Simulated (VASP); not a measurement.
NbSnS2 (space group P6_3/mmc, No. 194). Coordinates: an entry of the Crystallography Open Database, as set up for an electronic-structure calculation.

```yaml
crystal:
  lattice:
    - [3.32400, 0.00000, 0.00000]
    - [-1.66200, 2.87867, 0.00000]
    - [0.00000, 0.00000, 17.37000]
  atoms:
    - { symbol: Sn, position: [0.00000, 0.00000, 0.50000] }
    - { symbol: Sn, position: [0.00000, 0.00000, 0.00000] }
    - { symbol: Nb, position: [0.66667, 0.33333, 0.75000] }
    - { symbol: Nb, position: [0.33333, 0.66667, 0.25000] }
    - { symbol: S, position: [0.00000, 0.00000, 0.84000] }
    - { symbol: S, position: [0.00000, 0.00000, 0.34000] }
    - { symbol: S, position: [0.00000, 0.00000, 0.66000] }
    - { symbol: S, position: [0.00000, 0.00000, 0.16000] }
```

Describe how the polyhedra about Nb are linked (bonds: Nb–S below 2.8 Å).

Nb: NbS6 trigonal prism, sharing edges with six neighbours.

They form layers of edge-sharing trigonal prisms parallel to (001). Their corner atoms also have Sn as close neighbours (those links are not drawn).

Centre to centre across a shared edge: 3.32 Å.

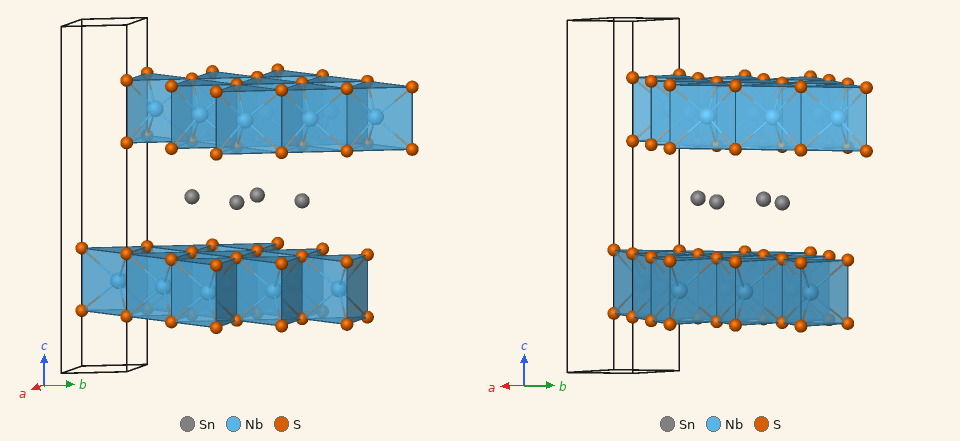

Polyhedra are drawn about Nb (bonds: Nb–S below 2.8 Å); other atoms are plain spheres. Two views of the same piece.

Time and hardware: the PBE single point behind this (8 atoms in its input) took 3.9 min (wall time) on one MPI rank of Intel Xeon Platinum 8559C (Emerald Rapids). Command: `mpirun -np 1 vasp_std > vasp.out`. The host was shared, so the time is rough.
